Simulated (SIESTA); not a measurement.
# A series of single points on ZrO$_{2}$

System: ZrO$_{2}$ (P-1, 9 atoms in the cell).
Method: Kohn-Sham DFT of a periodic cell, PBEsol, PseudoDojo 0.4 standard, converted to PSML, no spin polarisation (SIESTA 5.4.2).

The 7 runs differ only in the geometry, by an even scaling of the cell at fixed fractional positions. The structure derives from a Materials Project entry.

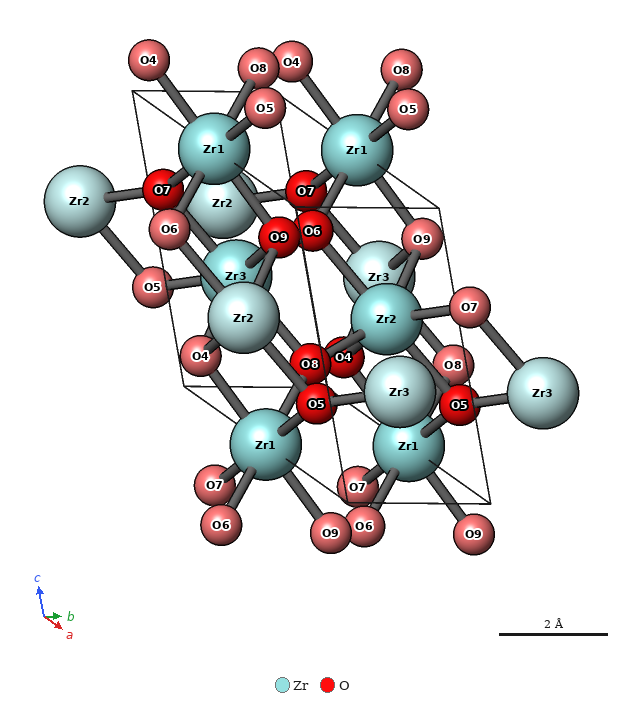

Figure 1. The structure of run 4 (ball-and-stick view of the cell of the calculation, seen at an oblique angle; neighbours outside the cell are drawn fainter; atoms are numbered from 1 in the order of the input).

### Input of run 4
```
SystemName                      ZrO2
SystemLabel                     ZrO2
NumberOfSpecies                 2
NumberOfAtoms                   9
%block ChemicalSpeciesLabel
  1  40 Zr
  2   8 O
%endblock ChemicalSpeciesLabel

LatticeConstant                 1.0 Ang
%block LatticeVectors
     5.4206002078     0.0000000000     0.0000000000
    -1.9380668938     5.0684057274     0.0000000000
    -1.7099167322    -2.4858155556     4.8865885436
%endblock LatticeVectors
AtomicCoordinatesFormat         Fractional
%block AtomicCoordinatesAndAtomicSpecies
     0.5000000000     0.0000000000     0.0000000000  1  Zr
     0.6825390900     0.8171148100     0.4996640800  1  Zr
     0.3174609100     0.1828851900     0.5003359200  1  Zr
     0.3264416600     0.8266123100     0.2304471500  2  O
     0.8739744400     0.0316541100     0.2855448000  2  O
     0.4645998700     0.6253270700     0.7121068200  2  O
     0.1260255600     0.9683458900     0.7144552000  2  O
     0.5354001300     0.3746729300     0.2878931800  2  O
     0.6735583400     0.1733876900     0.7695528500  2  O
%endblock AtomicCoordinatesAndAtomicSpecies

%block kgrid.MonkhorstPack
    4   0   0  0.0
    0   4   0  0.0
    0   0   4  0.0
%endblock kgrid.MonkhorstPack
XC.Functional                   GGA
XC.Authors                      PBEsol
PAO.BasisSize                   DZP
PAO.EnergyShift                 0.003 Ry
Mesh.Cutoff                     800 Ry
OccupationFunction              FD
ElectronicTemperature           0.05 eV
MaxSCFIterations                120
SCF.MustConverge                false
SCF.Mixer.Method                Pulay
SCF.Mixer.Weight                0.25
SCF.Mixer.History               8
SCF.DM.Tolerance                5.0e-05
SCF.H.Tolerance                 1.0e-03 eV
WriteForces                     true
Charge.Mulliken                 end
%block PAO.Basis
  Zr 5
  n=4 0 2
    3.497 0.000
  n=5 0 2
    8.986 0.000
  n=4 1 2
    4.065 0.000
  n=5 1 1
    8.986
  n=4 2 2
    7.326 0.000
%endblock PAO.Basis
```

Command:
```bash
siesta < ZrO2.fdf > ZrO2.out 2>&1
```

Lattice vectors (Å) and fractional positions of run 4:
```
   5.420600    0.000000    0.000000
  -1.938067    5.068406    0.000000
  -1.709917   -2.485816    4.886589
Zr  0.500000  0.000000  0.000000
Zr  0.682539  0.817115  0.499664
Zr  0.317461  0.182885  0.500336
O   0.326442  0.826612  0.230447
O   0.873974  0.031654  0.285545
O   0.464600  0.625327  0.712107
O   0.126026  0.968346  0.714455
O   0.535400  0.374673  0.287893
O   0.673558  0.173388  0.769553
```

Run 6 differs from it as follows:
```diff
-     5.4206002078     0.0000000000     0.0000000000
-    -1.9380668938     5.0684057274     0.0000000000
-    -1.7099167322    -2.4858155556     4.8865885436
+     5.4919320749     0.0000000000     0.0000000000
+    -1.9635706987     5.1351029251     0.0000000000
+    -1.7324182170    -2.5185274063     4.9508931355
```

### Results, with one run withheld

| run | volume per atom (Å³) | free energy per atom, from the lowest run given (meV) | pressure (GPa) | gap on the mesh (eV) |
| --- | --- | --- | --- | --- |
| 1 | 14.022 | 53.04 | 16.12 | 4.01 |
| 2 | 14.320 | 27.66 | 11.24 | 3.93 |
| 3 | 14.619 | 10.90 | 6.84 | 3.86 |
| 4 | 14.917 | 1.93 | 2.87 | 3.79 |
| 5 | 15.215 | 0.00 | −0.74 | 3.73 |
| 6 | 15.514 | ? | ? | ? |
| 7 | 15.812 | 14.59 | −6.88 | 3.59 |

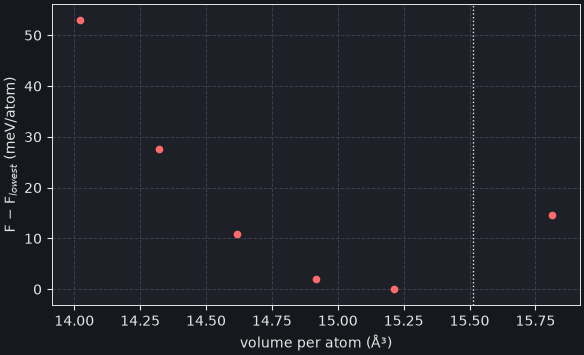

Figure 2. Free energy per atom of the runs given; the dotted line marks run 6.

Estimate the energy of run 6 from the others.

A cubic polynomial in V^(−2/3) (the Birch–Murnaghan form), fitted to the 6 runs given, misses them by at most 0.02 meV per atom. With x = V^(−2/3) − 0.16591 Å⁻², it reads F = 4.6374 + 3676.3 x + 7.0824e+05 x² + 3.3768e+05 x³ (meV per atom). At run 6 it gives 4.43 meV per atom, and the run itself gives 4.44. The slope of the fit gives a pressure −dF/dV of −3.97 GPa there, and the run prints −3.97 GPa. The fit has its minimum at 15.152 Å³ per atom, where V d²F/dV² gives 177 GPa. Cell shape and fractional positions are held, so this is the stiffness under even scaling; the relaxed bulk modulus wasn't computed. The gap on the mesh goes, without turning, from 4.01 eV in run 1 to 3.59 eV in run 7; run 6 has 3.66 eV. These are gaps of this functional on this mesh, which can miss the band edges; they aren't the measured gap.

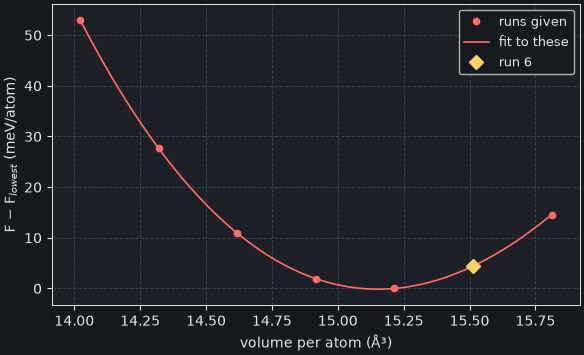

Figure 3. The fit and the withheld run.

### Some lines of the output (run 6)
```
[...]
outcell: Cell volume (Ang**3)        :    139.6233
stepf: Fermi-Dirac step function
siesta: Etot    =     -6813.583807
siesta: FreeEng =     -6813.583807
        iscf     Eharris(eV)        E_KS(eV)     FreeEng(eV)     dDmax    Ef(eV) dHmax(eV)
siesta: E_KS(eV) =            -6835.7188
siesta: E_KS - E_eggbox =     -6835.7188
siesta: Etot    =     -6835.718827
siesta: FreeEng =     -6835.718827
siesta:         Fermi =      -7.131049
siesta: Cell volume =        139.623288 Ang**3
    Orbital volume contribution        =           7.134012 eV
```

Notes: Points of doubt noted for this run: mulliken charges of long orbitals. With a small basis of atomic orbitals these values can differ much from converged plane-wave results.

Time and hardware: 7 timed runs behind this (PBEsol single point; inputs of 9 atoms) needed 6.8 to 9.9 min of wall time each (median 7.8 min), on one thread of Intel Xeon at 2.5 GHz (Skylake/Cascade Lake). The hosts were shared with other jobs, which can slow a run.
